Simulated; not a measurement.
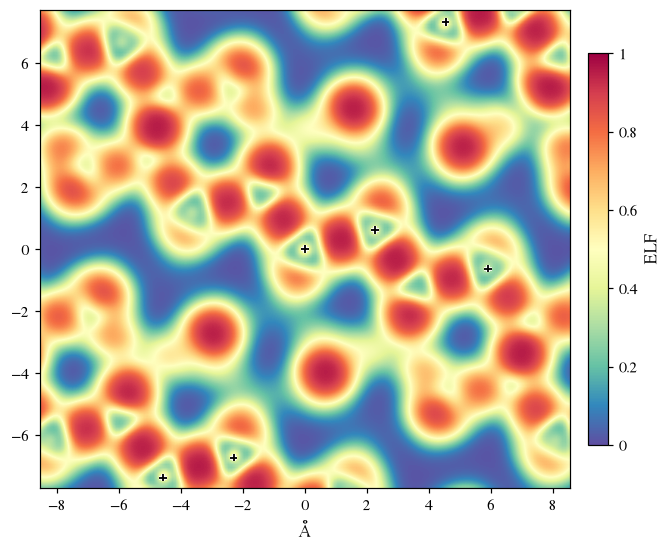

The ELF on a plane through atoms (crosses mark nuclei in the plane).

Level of theory: DFT PBE, scalar-relativistic, plane waves, PAW.

Candidates:
A. AlSi39 (cell with a defect), a = 10.23 Å, b = 10.23 Å, c = 10.23 Å, α = 106.60°, β = 106.60°, γ = 115.38°. The program warned that a starting moment wasn't kept; spin-polarised, but the moments vanished.
B. Fe, a = 2.53 Å, b = 2.53 Å, c = 8.66 Å, α = 90.00°, β = 90.00°, γ = 120.00°. Space group P6₃/mmc; a cell that goes back to a database of computed crystals (as listed there, or changed since), not necessarily the ambient phase; spin-polarised.
C. WO3, a = 3.83 Å, b = 3.83 Å, c = 3.83 Å, α = 90.00°, β = 90.00°, γ = 90.00°. Space group Pm-3m; a cell that goes back to a database of computed crystals (as listed there, or changed since), not necessarily the ambient phase.

Which candidate gave the map?

Candidate A: AlSi39 on the (111) plane of the calculation cell, which holds Si. Si–Si (2.37 Å): the ELF peaks at about 0.95 between the atoms.

Wall time of the runs: PBE relaxation (40 atoms), 2.9 min on 4 threads; PBE cell relaxation (2 runs, 4 atoms), 14 s to 6.1 min each on one thread. They ran on Arm Neoverse V2. This isn't a like-for-like benchmark. The hosts were shared, and the program was a development build.
